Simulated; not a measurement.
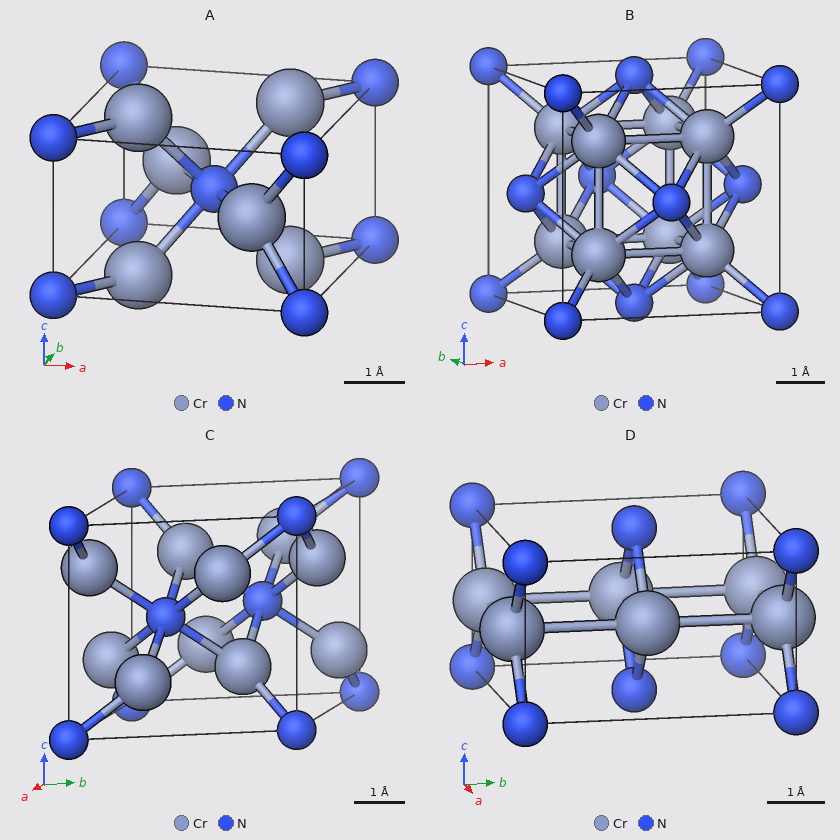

Four structures of Cr₂N, each relaxed to rest (conventional cells in solid outline, small ones repeated, each panel with its own scale). Method: DFT PBE, scalar-relativistic, plane waves, PAW, without spin polarisation (spin-restricted runs, not always the ground states).

> What are the structures shown?

A: 6 atoms a cell on a primitive orthorhombic lattice, Pnnm; B: antifluorite, Fm-3m; C: 9 atoms a cell on a primitive hexagonal lattice, P-31m; D: 6 atoms a cell on a base-centred orthorhombic lattice, Cmmm.

> Rank them by energy, lowest first.

C, then A (+8 meV/atom), B (+728 meV/atom) and D (+957 meV/atom), energies at zero smearing.

> Collect the results in a table.

| panel | structure | E − E(lowest) (meV/atom) | volume (Å³/atom) | gap (eV) |
| --- | --- | --- | --- | --- |
| C | P-31m | 0 | 9.6 | metal |
| A | Pnnm | 8 | 9.6 | metal |
| B | Fm-3m | 728 | 9.5 | metal |
| D | Cmmm | 957 | 11.3 | metal |

Some of these may be structure types tried for this composition rather than known phases, and the most stable form need not be among them. Gaps are taken on the k-mesh, the band path or extra points of each run.

Wall time of the runs: PBE single point (3 atoms), 33 s; PBE cell relaxation (3 runs, 3 to 9 atoms), 2.4 to 4.1 min each. They ran on one thread of Arm Neoverse V1 or Intel Xeon at 2.7 GHz. This isn't a like-for-like benchmark. The hosts were shared, so the times are rough. The program was a development build.
